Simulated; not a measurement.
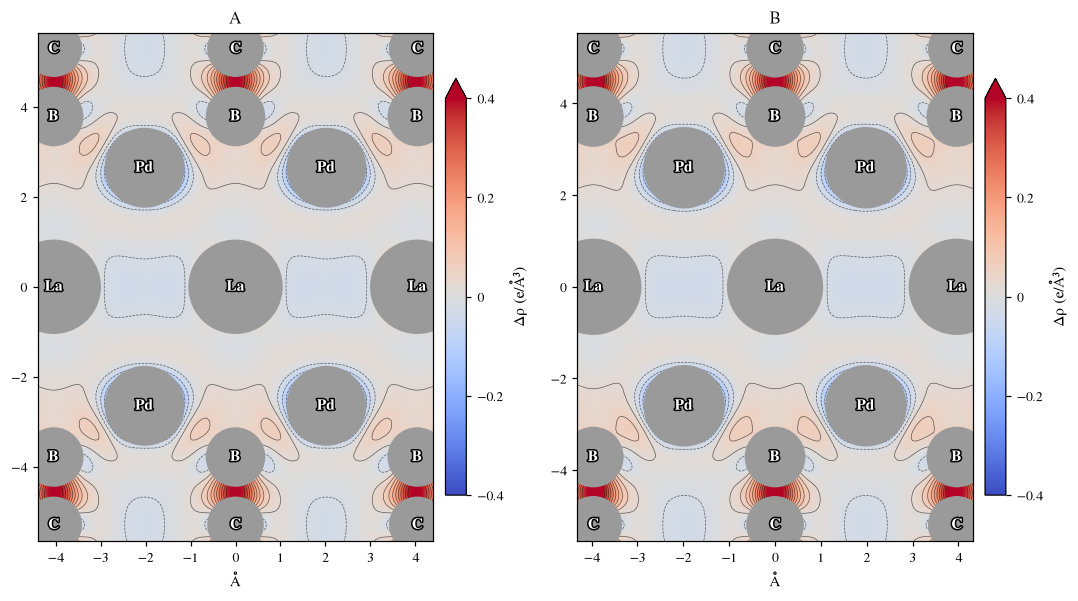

LaB2Pd2C: deformation density on the (010) plane of the conventional cell at two volumes, with the same fractional coordinates and one colour scale. Grey discs cover the cores. Panel A has 106 % of the volume of panel B.

Space group I4/mmm. The cell comes from a database of computed structures, not from a measurement.

Level of theory: DFT PBE, scalar-relativistic, plane waves, PAW.

### What changes between the database cell and the scaled one?

From B to A, B–Pd goes from 2.28 to 2.32 Å, and Δρ at its midpoint stays at +0.05 e/Å³.
- The pressure is −0.3 GPa in B and −8.7 GPa in A.
- Bader charges in B: La +1.65, B +0.72, Pd −0.38 and C −2.32 e; in A: La +1.68, B +0.67, Pd −0.37 and C −2.29 e.
- The rearranged charge is 0.23 e an atom in B and 0.23 e in A.
- The scaled cell isn't relaxed: forces reach 0.4 eV/Å.

Run times: 78 s (base cell) and 76 s (scaled cell), on 2 threads of Arm Neoverse N1, on a shared host.
